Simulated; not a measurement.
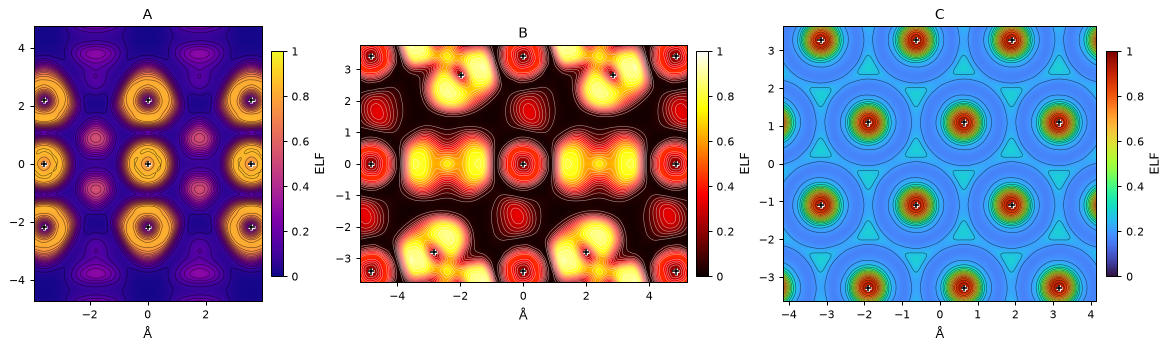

The electron localisation function of 3 systems, each on a plane through atoms (crosses mark nuclei in the plane).

Computed with DFT r2SCAN, scalar-relativistic, plane waves, PAW.

System 1: Cu, the (001) plane of the conventional cell. Space group P6₃/mmc; a cell that goes back to a database of computed crystals (as listed there, or changed since), not necessarily the ambient phase; computed without spin polarisation.

```yaml
crystal:
  lattice:
    - [2.52934, 0.00000, 0.00000]
    - [-1.26467, 2.19047, 0.00000]
    - [0.00000, 0.00000, 8.26394]
  atoms:
    - { symbol: Cu, position: [0.00000, 0.00000, 0.00000] }
    - { symbol: Cu, position: [0.33333, 0.66667, 0.25000] }
    - { symbol: Cu, position: [0.00000, 0.00000, 0.50000] }
    - { symbol: Cu, position: [0.66667, 0.33333, 0.75000] }
```

System 2: MgO2, the (011) plane of the conventional cell. Space group Pa-3; a cell that goes back to a database of computed crystals (as listed there, or changed since), not necessarily the ambient phase.

```
Mg O
1.0
     4.83417    0.00000    0.00000
     0.00000    4.83417    0.00000
     0.00000    0.00000    4.83417
Mg O
4 8
Cartesian
  0.0000 2.4171 2.4171
  2.4171 2.4171 0.0000
  2.4171 0.0000 2.4171
  0.0000 0.0000 0.0000
  1.9877 0.4294 4.4048
  0.4294 4.4048 1.9877
  4.4048 1.9877 0.4294
  2.8465 2.8465 2.8465
  1.9877 1.9877 1.9877
  0.4294 2.8465 4.4048
  4.4048 0.4294 2.8465
  2.8465 4.4048 0.4294
```

System 3: HfO2, the (100) plane of the calculation cell. Space group Fm-3m.

Which map belongs to which system?

Panel A is system 3, HfO2: the plane holds Hf and O. Hf–O (2.19 Å): the ELF peaks at about 0.85 in the valence shell of O, 0.6 Å from its nucleus, and drops to about 0.15 between the two atoms; no shared electron pair shows on this line. Panel B is system 2, MgO2: the plane holds Mg and O. Mg–O (2.08 Å): the ELF peaks at about 0.90 in the valence shell of O, 0.8 Å from its nucleus, and is about 0.40 at the midpoint: an ionic contact with no shared pair. Panel C is system 1, Cu: the plane holds Cu. Cu–Cu (2.53 Å): the ELF is about 0.20 at the midpoint; no localised pair shows between them.

Wall-clock times: r2SCAN single point (2 runs, 9 to 12 atoms), 14 to 38 s each on 2 to 4 threads; r2SCAN cell relaxation (4 atoms), 50 s on one thread. They ran on various AMD EPYC and Intel Xeon processors. Launch command of the longest: `dft run input.yaml --threads 1 --pin off --max-ram 2560MiB --backend cpu --events-out ev --progress --plain --runs-dir out`. The times give a sense of scale, and aren't a controlled comparison. The hosts were shared, so the times are rough. The program was a development build.
